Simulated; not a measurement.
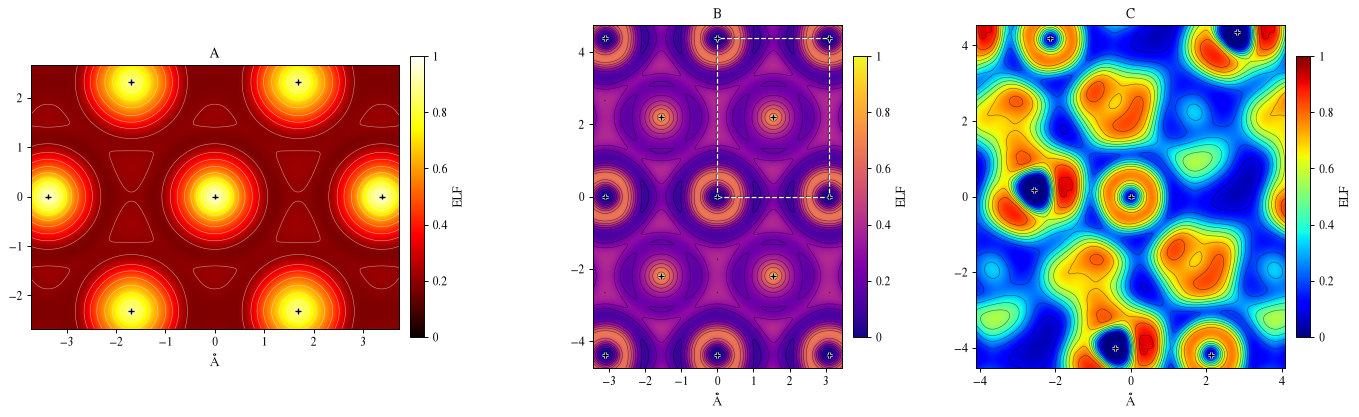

The ELF of 3 systems, each on a plane through atoms (crosses mark nuclei in the plane).

Theory: DFT PBEsol, scalar-relativistic, plane waves, PAW.

System 1: CdAg, the (101̄) plane of the conventional cell. Space group P4/mmm; changed on purpose from its base cell (biaxial strain in the a-b plane, c and atoms relaxed: +2.0 %); computed without spin polarisation.

```
Cd Ag
1.0
     3.37594    0.00000    0.00000
     0.00000    3.37594    0.00000
     0.00000    0.00000    3.18651
Cd Ag
1 1
Direct
  0.50000 0.50000 0.50000
  0.00000 0.00000 0.00000
```

System 2: TiNi, the (110) plane of the conventional cell. Space group Pm-3m; changed on purpose from its base cell (equal strain along all axes, cell held, atoms relaxed: +4.5 %); computed pressure about −18 GPa in this cell; computed without spin polarisation.

System 3: NbP2, the (11̄0) plane of the conventional cell. Space group C2/m; a cell that goes back to a database of computed crystals (as listed there, or changed since), not necessarily the ambient phase.

```
Nb P
1.0
     8.81809    0.00000    0.01820
     0.00000    3.24038    0.00000
    -3.63971    0.00000    6.55182
Nb P
4 8
Direct
  0.34074 0.50000 0.79995
  0.84074 0.00000 0.79995
  0.15926 0.00000 0.20005
  0.65926 0.50000 0.20005
  0.09721 0.50000 0.89865
  0.59721 0.00000 0.89865
  0.40279 0.00000 0.10135
  0.90279 0.50000 0.10135
  0.13438 0.00000 0.52592
  0.63438 0.50000 0.52592
  0.36562 0.50000 0.47408
  0.86562 0.00000 0.47408
```

Match each panel to its system.

Panel A is system 1, CdAg: the plane holds Cd and Ag. Cd–Ag (2.87 Å): the ELF is about 0.20 at the midpoint (no localised pair shows between them). Panel B is system 2, TiNi: the plane holds Ti and Ni. Ti–Ni (2.69 Å): the ELF is about 0.25 at the midpoint; no localised pair shows between them. Panel C is system 3, NbP2: the plane holds Nb and P. Nb–P (2.56 Å): the ELF peaks at about 0.95 in the valence shell of P, 0.7 Å from its nucleus, and is about 0.50 at the midpoint.

Wall-clock times: PBEsol single point (2 atoms), 4.3 s; PBEsol cell relaxation (2 runs, 2 to 6 atoms), 79 to 90 s each. They ran on one thread of various AMD EPYC and Intel Xeon processors. Launch command: `dft run input.yaml --threads 1 --pin off --max-ram 2560MiB --backend cpu --events-out ev --progress --plain --runs-dir out`. The times give a sense of scale, and aren't a controlled comparison. The hosts were shared, so the times are rough. The program was a development build.
